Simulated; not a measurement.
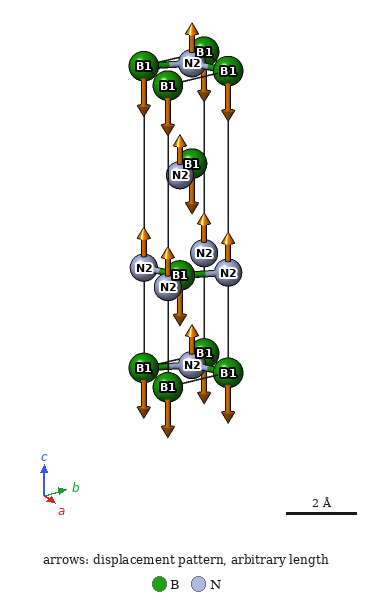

One vibrational mode of solid BN relaxed at 6 GPa at the zone centre. The orange arrows give the relative displacements of the atoms. Style: ball-and-stick. Shown: the conventional cell (3 times the calculation's cell), slightly off an axis. Lengths and directions refer to the drawn axes.

Method: DFT PBEsol, scalar-relativistic, plane waves, PAW.

Input
```yaml
crystal:
  lattice:
    - [2.4824483733, 0.0016144349, -0.2236390444]
    - [-1.2325551688, 2.1548491852, 0.2236061255]
    - [-0.9782961022, -0.8733831515, 3.023852459]
  atoms:
    - { symbol: B, position: [0.9918251667, 0.9918174038, -0.0049714295] }
    - { symbol: "N", position: [0.6563238333, 0.3240665962, 0.9917764295] }
basis:
  ecutwfc: 420
kpoints:
  mp_grid: { grid: [12, 12, 12] }
hamiltonian:
  xc: pbesol
scf:
  occupations: { method: fixed }
output:
  eigenvalues: true
phonons:
  method: dfpt
  dielectric: true
  rigid_motions: translations
  eigenvectors: true
```

Command:
```bash
dft run input.yaml --threads 1 --pin off --max-ram 3072MiB --backend cpu --events-out ev --progress --plain --runs-dir out
```

Frequencies are those without the non-analytic (LO–TO) term.

**Describe the mode and give its frequency.**

This is the A₁ mode at 712 cm⁻¹, the lowest optical level, infrared- and Raman-active by symmetry. The B sublattice moves against the N sublattice, along c; the B–N bond lengths don't change to first order, so for these it is a bending, tilting or sliding motion; the kinetic energy is shared as B 56 %, N 44 %. Its infrared intensity is 3.3 (D/Å)²/amu.

The PBEsol phonon run behind this took 95 s on one thread of Intel Xeon at 2.7 GHz, with a peak memory of 0.67 GiB. The host was shared, so the time is rough. The program was a development build.
